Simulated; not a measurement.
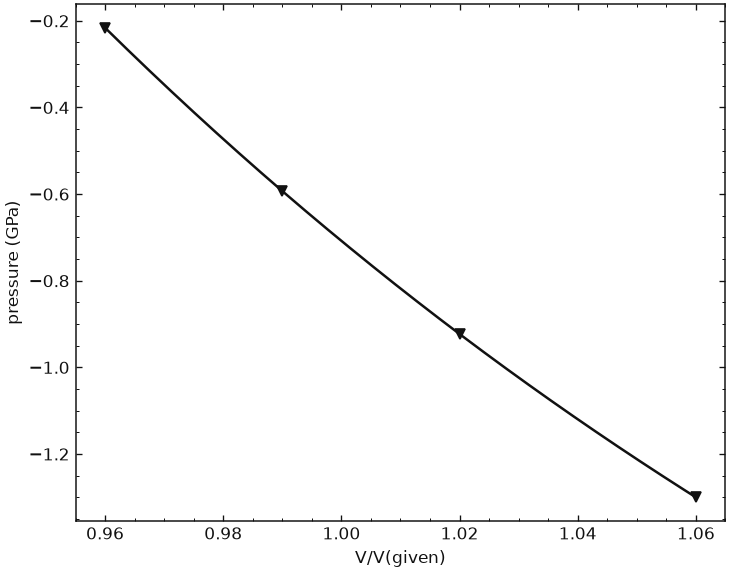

The figure shows the pressure against V/V(given).

Computed with an electronic-structure code: periodic Kohn-Sham DFT of a crystal at fixed atoms, scaled to the stated factor times the given cell; pressure positive in compression, energy less spherical unpolarised free atoms. Level: PBEsol.

For which of these solids was it computed?
A. Ir, Fm-3m (No. 225), 14.1 Å³/atom
B. Li, Im-3m (No. 229), 21.4 Å³/atom
C. LuTe, Fm-3m (No. 225), 26.5 Å³/atom

B, Li: pressure from −1.300 GPa to −0.216 GPa. The others give: Ir, pressure from −21.5 GPa to 14.0 GPa; LuTe, pressure from −4.032 GPa to 4.680 GPa.

For Ir, limits of the calculation: no spin-orbit coupling on heavy atoms.

For Li, limits of the calculation: PAW files made with PBE; the volumes run don't bracket the minimum of the energy, so any equilibrium value is extrapolated.

For LuTe, limits of the calculation: no spin-orbit coupling on heavy atoms.

Time and hardware: 17 timed runs behind this needed 1.3 to 34 s of wall time each (median 21 s), on one thread of various Arm Neoverse and Intel Xeon processors. The hosts were shared, and the program was a development build.
